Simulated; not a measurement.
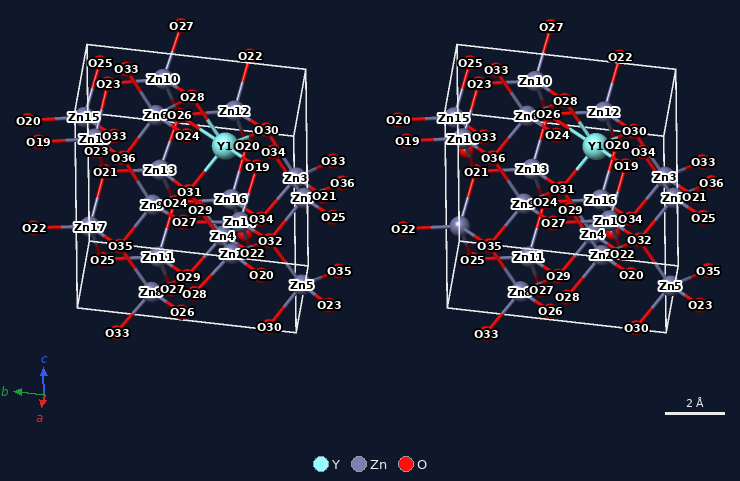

Two geometries of a defect cell of composition YZn₁₇O₁₈, drawn at one scale. One is the start of a relaxation, the other its converged end. The picture is a ball-and-stick view of the cell of the calculation (origin shifted), seen from a free direction.

All numbers below come from an electronic-structure code, DFT PBEsol, scalar-relativistic, plane waves, PAW. (plane-wave cutoff 420 eV; k-point mesh 2 × 2 × 2; occupations gaussian; smearing width 0.02 eV; mesh shifted by (0.5, 0.5, 0.5); collinear spin; atoms relaxed in a fixed cell; force threshold 0.03 eV/Å; at most 40 steps)

Which geometry has the lower energy?

Answer. The left one is the relaxed one. Over 3 accepted moves (4 points after the start) the energy falls by 1.117 eV per cell of the calculation. Largest force component: 3 eV/Å at the start, 0.029 eV/Å at the end. 1 step only repeated the SCF at the same geometry. The largest moves, 0.16 Å, are those of O28, O30 and O31. O31 goes along [1 1 −1]. By element the largest moves are O 0.16 Å, Zn 0.10 Å, Y 0.05 Å. The lattice vectors keep their values. Near-neighbour distances that change, for instance: Y1–O19 1.976 → 2.134 Å, Y1–O26 3.238 → 3.088 Å, Y1–O28 1.969 → 2.113 Å, Zn8–O26 1.976 → 2.018 Å. Among the angles between lasting bonds that change: Zn8–O26–Zn10 108.7° → 103.3°, O30–Zn3–O33 110.2° → 105.1°, O23–Zn10–O27 110.2° → 114.9°.

Limits of the set-up: the k-point mesh may be coarse for a cell with partly filled bands; the periodic images lie only 7.6 Å apart, so the values are limited by the cell's size.

The PBEsol relaxation behind this (36 atoms in its input) needed 60 s of wall time on 8 threads of Arm Neoverse V1, with a peak memory of 1.8 GiB. Command: `dft run input.yaml --threads 8 --pin off --max-ram 16384MiB --backend cpu --events-out ev --progress --plain --runs-dir out`. The host was shared with other jobs. The program was a development build.
